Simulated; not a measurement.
**Two runs on EuSi₂**

System: EuSi₂ (I4₁/amd, 6 atoms in the cell).
Method of the first run: DFT, PBE, plane waves, PAW, Ueff = 3 eV on Eu f, spin-polarised.

The structure derives from an entry of the Crystallography Open Database. Text and figures count atoms from 1; the logs count them from 0 in places.

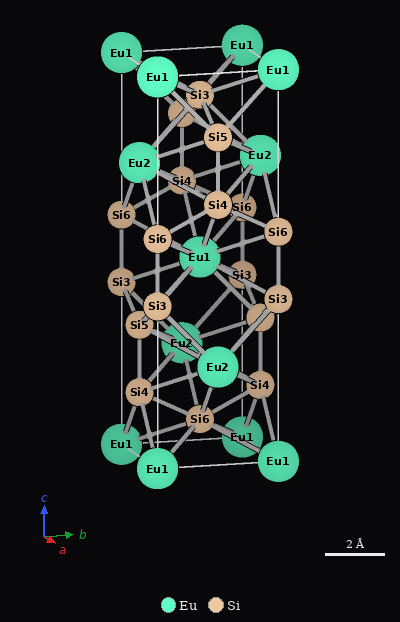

Figure 1. The structure as given in the input (ball-and-stick view of the cell 2 times as large as that of the calculation, set on its symmetry axes, seen slightly off an axis; atoms are numbered from 1 in the order of the input). Near neighbours in the crystal (not all of them lie inside the picture): Eu has 12 Si at 3.10 to 3.25 Å; Si has 6 Eu at 3.10 to 3.25 Å and 3 Si at 2.34 to 2.40 Å.

Input, the first run:
```yaml
crystal:
  lattice:
    - [-2.14706083, 2.14706083, 6.80933557]
    - [2.14706083, -2.14706083, 6.80933557]
    - [2.14706083, 2.14706083, -6.80933557]
  atoms:
    - { symbol: Eu, position: [0.0, 0.0, 0.0], spin: 6.6 }
    - { symbol: Eu, position: [0.75, 0.25, 0.5], spin: -6.6 }
    - { symbol: Si, position: [0.414, 0.414, 0.0] }
    - { symbol: Si, position: [0.164, 0.664, 0.5] }
    - { symbol: Si, position: [0.336, 0.836, 0.5] }
    - { symbol: Si, position: [0.586, 0.586, 0.0] }
kpoints:
  mp_grid: { grid: [6, 6, 6], shift: [0, 0, 0] }
magnetization:
  spin_polarized: true
scf:
  occupations: { method: fermi_dirac }
hamiltonian:
  pseudopotentials: { kind: paw }
  xc: pbe
  hubbard: { sites: [{ species: Eu, l: f, u_eff: 3.0 }], double_counting: fll }
basis:
  ecutwfc: 420
output:
  forces: true
  stress: true
  eigenvalues: true
```

Launched with:
```bash
dft run input.yaml --threads 1 --pin off --max-ram 2560MiB --backend cpu --events-out ev --progress --plain --runs-dir out
```

Hardware: 1 thread of an x86-64 CPU, shared host.

Output, shortened to warnings, some set-up lines, iterations and results (the first run):
```
Basis set: ecut = 420 eV, 2447 PW (Γ), FFT grids on a1+a3, a2+a3, a3, exchange–correlation on 60×60×100 points (8 copies of the dense FFT grid, shifted against one another)
Symmetry: 8 space group operations
k-points: 30 of 216 (time reversal used)
Initial density: superposition of atomic densities (chi_scale 0.1, normalization cell)
[...]
SCF iter   1: F=—  HF=-20076.711807 eV  |F-HF|=—  |Δ(HF+E_count)|=         —  Δρ=3.04e-2 (↑3.03e-2 ↓3.04e-2)  dr2=9.93e-1  dr2_m=7.60e-1  M=0.000 μB ∫|m|=13.644 μB  β_m=0.30  …
SCF iter   2: F=—  HF=-20077.495933 eV  |F-HF|=—  |Δ(HF+E_count)|=   7.84e-1  Δρ=2.13e-2 (↑2.12e-2 ↓2.13e-2)  dr2=4.97e-1  dr2_m=3.71e-1  M=0.001 μB ∫|m|=13.730 μB  β_m=0.59  …
SCF iter   3: F=—  HF=-20078.643110 eV  |F-HF|=—  |Δ(HF+E_count)|=    1.15e0  Δρ=1.06e-2 (↑1.04e-2 ↓1.06e-2)  dr2=3.15e-1  dr2_m=5.17e-2  M=0.000 μB ∫|m|=14.051 μB  β_m=0.57  …
SCF iter   4: F=—  HF=-20078.797656 eV  |F-HF|=—  |Δ(HF+E_count)|=   1.55e-1  Δρ=5.23e-3 (↑5.14e-3 ↓5.23e-3)  dr2=9.70e-2  dr2_m=1.23e-2  M=0.000 μB ∫|m|=14.124 μB  β_m=0.79  …
SCF iter   5: F=—  HF=-20078.828560 eV  |F-HF|=—  |Δ(HF+E_count)|=   3.09e-2  Δρ=7.89e-4 (↑7.76e-4 ↓7.89e-4)  dr2=4.86e-3  dr2_m=2.72e-5  M=-0.000 μB ∫|m|=14.214 μB  β_m=0.89 …
[... 10 lines ...]
SCF iter   8: F=—  HF=-20078.845371 eV  |F-HF|=—  |Δ(HF+E_count)|=   8.20e-6  Δρ=1.35e-4 (↑9.12e-6 ↓1.35e-4)  dr2=2.50e-5  dr2_m=5.28e-6  M=-0.001 μB ∫|m|=14.149 μB  β_m=0.74 …
SCF iter   9: F=—  HF=-20078.845369 eV  |F-HF|=—  |Δ(HF+E_count)|=   2.79e-6  Δρ=2.80e-5 (↑3.67e-6 ↓2.80e-5)  dr2=1.13e-6  dr2_m=2.29e-7  M=-0.000 μB ∫|m|=14.149 μB  β_m=0.77 …
SCF iter  10: F=-20078.845368 eV  HF=-20078.845368 eV  |F-HF|=1.36e-8  |Δ(HF+E_count)|=   9.64e-8  Δρ=2.89e-6 (↑2.33e-6 ↓2.89e-6)  dr2=1.65e-8  dr2_m=3.96e-9  M=-0.000 μB …
SCF iter  11: F=-20078.845368 eV  HF=-20078.845368 eV  |F-HF|=1.62e-9  |Δ(HF+E_count)|=   1.06e-9  Δρ=7.58e-7 (↑7.58e-7 ↓5.43e-7)  dr2=1.89e-9  dr2_m=2.09e-10  M=-0.000 μB …
SCF 1 converged in 11 iterations: F = -20078.845368 eV  dr2 = 1.89e-9
SCF converged after 19 iterations (8 of them in the search for the orbital order of the open f shells)
an eigenvalue changed by more than its tolerance at an iteration that met the thresholds in force, so the SCF went on 1 time: the last check found none over its tolerance
Magnetization: -0.0000 μB (25.0000 up, 25.0000 down)
Absolute magnetization: 14.1495 μB (∫|ρ↑−ρ↓|, with the PAW one-centre terms)
Spin contamination: 6.9901 ħ² per cell (⟨S²⟩ above its minimum at these occupations)
Per-site moments (μB) at R_I (Å): [(6.782779096685626, 1.2779662102072518), (-6.782789026039557, 1.2779662102072518), (-0.007653221714795864, 0.9662447173830001), (0.007653782672556573, 0.9662447173830004), (0.0076537826725566645, 0.9662447173830004), (-0.007653221714795919, 0.9662447173830001)]
Free energy (F): -20078.845368 eV
Harris-Foulkes:  -20078.845368 eV  (|F-HF|=1.62e-9)
Internal energy: -20078.787688 eV  (E = F + TS)
E sigma→0 (E₀):  -20078.816528 eV
Entropy (-TS):   -0.057680 eV (-9.613 meV/atom)
Fermi energy:    10.715461 eV
--- Per-component energies (eV) ---
  E_band       = 54.041547
  E_kinetic    = 875.258769
  E_local      = -4260.605456  (includes V_loc(G=0)·N_el)
  E_nonlocal   = 1040.352067
  E_hartree    = 1733.527648
  E_xc         = -581.391349
  E_vxc        = -601.039761  (∫ρ·V_xc dr)
  E_hubbard    = 0.495574  (on-site DFT+U / exact-exchange correction)
  E_vhub       = -19.609880  (the Hubbard potential's part of the band-sum identity)
  E_paw        = -14822.163167  (= ΣΔE_a)
  E_vpaw       = -447.369125  (= ΣTr[D̂ρ^β])
  E_aug_tail   = 0.000024  (compensation charges beyond the density's cutoff)
  E_ewald      = -4064.261797
  E_smearing   = -0.057680  (= −TS)
  E_closure    = 0.000000  (closes the sum)
  Σ components = -20078.845368   (vs F -20078.845368, Δ=0.00e0)
--- Forces (eV/Å), atoms counted from 1 ---
  atom   1  Eu     0.00000000     0.00000000    -0.00000000
  atom   2  Eu    -0.00000000     0.00000000     0.00000000
  atom   3  Si     0.00000000     0.00000000     0.33718368
  atom   4  Si    -0.00000000     0.00000000     0.33719236
  atom   5  Si    -0.00000000     0.00000000    -0.33719236
  atom   6  Si     0.00000000     0.00000000    -0.33718368
  max |Σ_I F_I| component: 1.11e-16 eV/Å
--- Stress (GPa, compression-positive) ---
        0.667231       0.000000       0.000000
        0.000000       0.667231       0.000000
        0.000000       0.000000       0.550848
  P = ⅓ Tr σ = 0.6284 GPa (6.284 kbar)
Occupation matrices written to [file]
```

The input of the second run differs as follows (lines with − go, lines with + come):
```diff
+  convergence: { dr2_threshold: 1.0e-11 }
+  mixing: { preconditioner: local_kerker }
-  hubbard: { sites: [{ species: Eu, l: f, u_eff: 3.0 }], double_counting: fll }
+  dispersion: d4
```

Predict how the results change.

The total energies belong to different models, so their difference says nothing on which is more stable or more accurate. The pressure goes from 0.63 to −3.51 GPa. The largest force goes from 0.337 to 0.265 eV/Å.

Output, shortened to warnings, some set-up lines, iterations and results (the second run):
```
Basis set: ecut = 420 eV, 2447 PW (Γ), FFT grids on a1+a3, a2+a3, a3, exchange–correlation on 60×60×100 points (8 copies of the dense FFT grid, shifted against one another)
Symmetry: 8 space group operations
k-points: 30 of 216 (time reversal used)
Initial density: superposition of atomic densities (chi_scale 0.1, normalization cell)
[...]
SCF iter   1: F=—  HF=-20080.656143 eV  |F-HF|=—  |Δ(HF+E_count)|=         —  Δρ=2.22e-2 (↑2.22e-2 ↓2.21e-2)  dr2=6.60e-1  dr2_m=4.05e-1  M=-0.000 μB ∫|m|=13.347 μB  β_m=0.30 …
SCF iter   2: F=—  HF=-20080.890698 eV  |F-HF|=—  |Δ(HF+E_count)|=   2.35e-1  Δρ=1.58e-2 (↑1.58e-2 ↓1.58e-2)  dr2=3.61e-1  dr2_m=1.98e-1  M=-0.000 μB ∫|m|=13.397 μB  β_m=0.59 …
SCF iter   3: F=—  HF=-20081.331562 eV  |F-HF|=—  |Δ(HF+E_count)|=   4.41e-1  Δρ=7.67e-3 (↑7.67e-3 ↓7.65e-3)  dr2=1.12e-1  dr2_m=3.76e-2  M=0.000 μB ∫|m|=13.632 μB  β_m=0.61  …
SCF iter   4: F=—  HF=-20081.474607 eV  |F-HF|=—  |Δ(HF+E_count)|=   1.43e-1  Δρ=4.24e-3 (↑4.22e-3 ↓4.24e-3)  dr2=6.04e-2  dr2_m=8.47e-3  M=0.000 μB ∫|m|=13.700 μB  β_m=0.80  …
SCF iter   5: F=—  HF=-20081.593635 eV  |F-HF|=—  |Δ(HF+E_count)|=   1.19e-1  Δρ=8.53e-4 (↑8.53e-4 ↓8.40e-4)  dr2=2.88e-3  dr2_m=3.12e-4  M=-0.000 μB ∫|m|=13.840 μB  β_m=0.89 …
[... 5 lines ...]
SCF iter  11: F=—  HF=-20081.595470 eV  |F-HF|=—  |Δ(HF+E_count)|=   5.04e-8  Δρ=9.46e-7 (↑9.46e-7 ↓8.27e-7)  dr2=2.33e-9  dr2_m=5.82e-10  M=0.000 μB ∫|m|=13.838 μB  β_m=0.85 …
SCF iter  12: F=—  HF=-20081.595470 eV  |F-HF|=—  |Δ(HF+E_count)|=   2.78e-9  Δρ=2.82e-7 (↑2.34e-7 ↓2.82e-7)  dr2=1.76e-10  dr2_m=4.25e-11  M=0.000 μB ∫|m|=13.838 μB  …
SCF iter  13: F=—  HF=-20081.595470 eV  |F-HF|=—  |Δ(HF+E_count)|=  4.29e-10  Δρ=4.97e-8 (↑3.53e-8 ↓4.97e-8)  dr2=4.94e-12  dr2_m=1.45e-12  M=0.000 μB ∫|m|=13.838 μB  …
SCF iter  14: F=-20081.595470 eV  HF=-20081.595470 eV  |F-HF|=7.28e-12  |Δ(HF+E_count)|=  3.64e-12  Δρ=6.93e-8 (↑6.93e-8 ↓1.83e-8)  dr2=8.53e-12  dr2_m=1.51e-12  M=-0.000 μB …
SCF 1 converged in 14 iterations: F = -20081.595470 eV  dr2 = 8.53e-12
SCF converged after 14 iterations
Magnetization: -0.0000 μB (25.0000 up, 25.0000 down)
Absolute magnetization: 13.8388 μB (∫|ρ↑−ρ↓|, with the PAW one-centre terms)
Spin contamination: 6.7772 ħ² per cell (⟨S²⟩ above its minimum at these occupations)
Per-site moments (μB) at R_I (Å): [(6.643002520165001, 1.2779662102072518), (-6.64300345124752, 1.2779662102072518), (-0.007180587018165189, 0.9662447173830001), (0.007180593721966525, 0.9662447173830004), (0.007180593721966232, 0.9662447173830004), (-0.007180587018165463, 0.9662447173830001)]
Free energy (F): -20081.595470 eV
Harris-Foulkes:  -20081.595470 eV  (|F-HF|=7.28e-12)
Internal energy: -20081.459870 eV  (E = F + TS)
E sigma→0 (E₀):  -20081.527670 eV
Entropy (-TS):   -0.135601 eV (-22.600 meV/atom)
Fermi energy:    10.892331 eV
--- Per-component energies (eV) ---
  E_band       = 55.149756
  E_kinetic    = 879.323366
  E_local      = -4232.724257  (includes V_loc(G=0)·N_el)
  E_nonlocal   = 1023.226145
  E_hartree    = 1711.993776
  E_xc         = -584.219123
  E_vxc        = -604.594670  (∫ρ·V_xc dr)
  E_paw        = -14812.751463  (= ΣΔE_a)
  E_vpaw       = -434.068525  (= ΣTr[D̂ρ^β])
  E_aug_tail   = 0.000024  (compensation charges beyond the density's cutoff)
  E_ewald      = -4064.261797
  E_disp       = -2.046541  (pairwise vdW)
  E_smearing   = -0.135601  (= −TS)
  E_closure    = 0.000000  (closes the sum)
  Σ components = -20081.595470   (vs F -20081.595470, Δ=0.00e0)
--- Forces (eV/Å), atoms counted from 1 ---
  atom   1  Eu     0.00000000     0.00000000     0.00000000
  atom   2  Eu    -0.00000000     0.00000000     0.00000000
  atom   3  Si     0.00000000     0.00000000     0.26456922
  atom   4  Si    -0.00000000     0.00000000     0.26456961
  atom   5  Si    -0.00000000     0.00000000    -0.26456961
  atom   6  Si     0.00000000     0.00000000    -0.26456922
  max |Σ_I F_I| component: 1.11e-16 eV/Å
--- Stress (GPa, compression-positive) ---
       -3.603861       0.000000       0.000000
        0.000000      -3.603861       0.000000
        0.000000      -0.000000      -3.315929
  P = ⅓ Tr σ = -3.5079 GPa (-35.079 kbar)
```

The two runs side by side:

| quantity | the first run | the second run |
| --- | --- | --- |
| outcome | converged | converged |
| free energy per atom (eV) | −3346.4742 | −3346.9326 |
| energy per atom, smearing taken to zero (eV) | −3346.4694 | −3346.9213 |
| net moment of the cell (μB) | 0.00 | 0.00 |
| absolute moment of the cell (μB) | 14.15 | 13.84 |
| pressure (GPa) | 0.63 | −3.51 |
| largest force (eV/Å) | 0.337 | 0.265 |
| irreducible k-points | 30 | 30 |
| plane waves at Γ | 2447 | 2447 |
| SCF iterations | – | 14 |
| wall time (shared host) | 2 min | 68 s |

For the first run: DFT+U on an f shell has many self-consistent states, and spin–orbit coupling is left out here.
